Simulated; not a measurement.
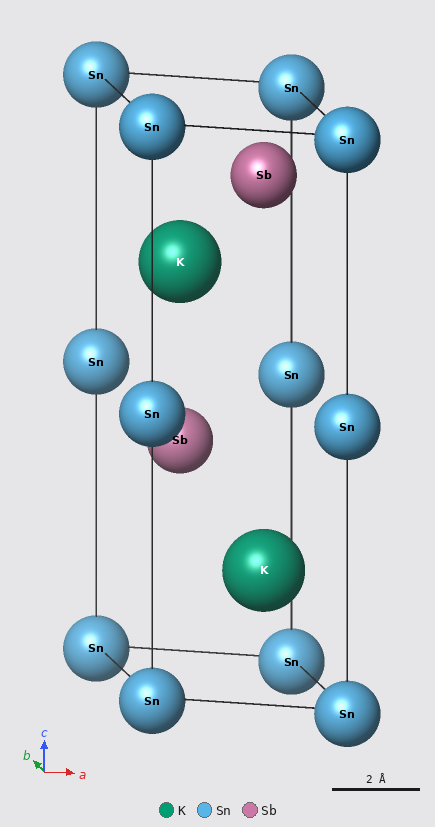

Spheres-only representation of a periodic structure, projected slightly off an axis. The conventional unit cell is outlined; an atom on or near a face, edge or corner is repeated at each equivalent position.

KSnSb, space group P6_3mc (No. 186), a = 4.650 Å, b = 4.650 Å, c = 13.790 Å, α = 90.00°, β = 90.00°, γ = 120.00°. It goes back to a structure based on an entry of the Crystallography Open Database. The cell was then strained or its atoms displaced on purpose. It went into a calculation with the program.

This one geometry was computed with an electronic-structure code (DFT, plane waves, PAW) at three levels of theory: HSE06, r2SCAN and PBE. It was relaxed with r2SCAN and then strained.

Question: How does the band gap change with the level of theory?

Answer: PBE: a gap of 0.18 eV, indirect; r2SCAN: a gap of 0.30 eV, indirect; HSE06: a gap of 0.36 eV, indirect.

Question: Collect the results in a table.

Answer:
| level | cutoff (eV) | k-mesh of the run's cell | gap (eV) | pressure (GPa) |
| --- | --- | --- | --- | --- |
| HSE06 | 420 | 6×6×2 | 0.36 | -2.7 |
| r2SCAN | 500 | 6×6×2 | 0.30 | -2.7 |
| PBE | 420 | 6×6×2 | 0.18 | -1.9 |

Gaps are taken on the k-mesh, the band path or extra points of each run.

Wall times with 6 atoms in the input: PBE single point, 5.3 s; r2SCAN single point, 13 s; HSE06 single point, 5.3 min. They ran on 4 threads of Arm Neoverse V1. The times give a sense of scale, and aren't a controlled comparison. The hosts were shared with other jobs. The program was a development build.
